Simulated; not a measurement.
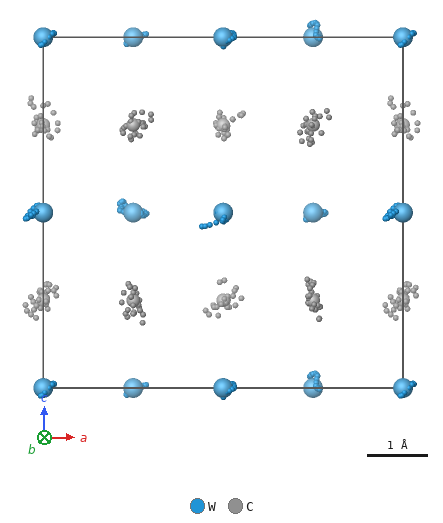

First-principles dynamics of a 16-atom cell of WC (set up in P-6m2), 188 fs long. The cell was cut from the crystal with space group P-6m2. Dots mark each atom's position at evenly spaced times, in the colour of its element; spheres stand at the starting positions. Seen along the b axis in the simulation cell.

Method: DFT PBE, scalar-relativistic, plane waves, PAW. Set-up: plane-wave cutoff 420 eV; k-point mesh 2 × 3 × 2; Fermi-Dirac smearing 0.24 eV; volume 1.15 times that of the reference cell; Langevin thermostat (NVT); set temperature 2800 K; time step 0.75 fs; friction 0.02 per fs.

Q: How do the atoms move?

A: Root-mean-square distances from the starting positions over the second half, with the common drift of all atoms taken out: C 0.26 Å, W 0.20 Å. The run lasts only 188 fs, too short to tell vibration from diffusion. Over the second half the temperature averages 2882 K (spread ±534 K). The potential energy still changes at the end, so equilibrium isn't shown. The potential energy in the second half lies on average 371 meV per atom above the first frame.

Limits of the set-up: the k-point mesh may be coarse for a cell with partly filled bands.

PAW datasets: the set soft_1.

The PBE dynamics run behind this (16 atoms in its input) needed 22 min (wall time) on 2 threads of Arm Neoverse V1, with a peak memory of 0.71 GiB. Launch command: `dft run input.yaml --threads 2 --pin off --max-ram 5120MiB --backend cpu --events-out ev --progress --plain --runs-dir out`. The host was shared, and the program was a development build.
